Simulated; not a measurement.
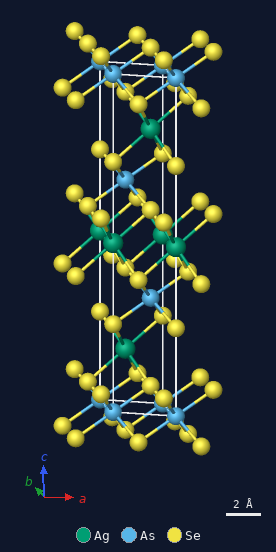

Reference structure: a symmetric starting cell of AgAsSe$_{2}$. Style: ball-and-stick. Shown: the conventional cell (3 times the calculation's cell), slightly off an axis. Lengths and directions refer to the drawn axes.

Level of theory: DFT PBE, scalar-relativistic, plane waves, PAW. Set-up: plane-wave cutoff 420 eV; k-point mesh 12 × 12 × 12; occupations gaussian; smearing width 0.1 eV; no spin polarisation.

The variant: All lengths are scaled by −0.9 % (volume −2.6 %), the atoms keeping their fractional coordinates. No relaxation follows. The starting cell wasn't computed here and needn't be at equilibrium, so pressure and forces aren't due to the change alone.

Input
```yaml
crystal:
  lattice:
    - [1.9406851918, 1.1204551179, 6.73365672]
    - [-1.9406851918, 1.1204551179, 6.73365672]
    - [0.0, -2.2409102358, 6.73365672]
  atoms:
    - { symbol: Ag, position: [0.5, 0.5, 0.5] }
    - { symbol: As, position: [0.0, 0.0, 0.0] }
    - { symbol: Se, position: [0.26, 0.26, 0.26] }
    - { symbol: Se, position: [0.74, 0.74, 0.74] }
basis:
  ecutwfc: 420
kpoints:
  mp_grid: { grid: [12, 12, 12] }
hamiltonian:
  xc: pbe
scf:
  occupations: { method: gaussian, width: 0.1 }
output:
  forces: true
  stress: true
  eigenvalues: true
```

**What is the effect?**

Among the bonded contacts that change: Ag–Se 2.954 → 2.929 Å, As–Se 2.710 → 2.686 Å. The space group stays R-3m (No. 166). The pressure is 1.1 GPa (not all of it need come from the change, since the unchanged cell can be under pressure at this level too). The principal stresses (compression positive) are 0.8 GPa along c and 1.2 GPa across it. The largest forces, 0.74 eV/Å, act on Se3 and Se4; on Se3 it points along −c.

The PBE single point behind this (4 atoms in its input) took 30 s of wall time on one thread (processor not recorded). The program was a development build.
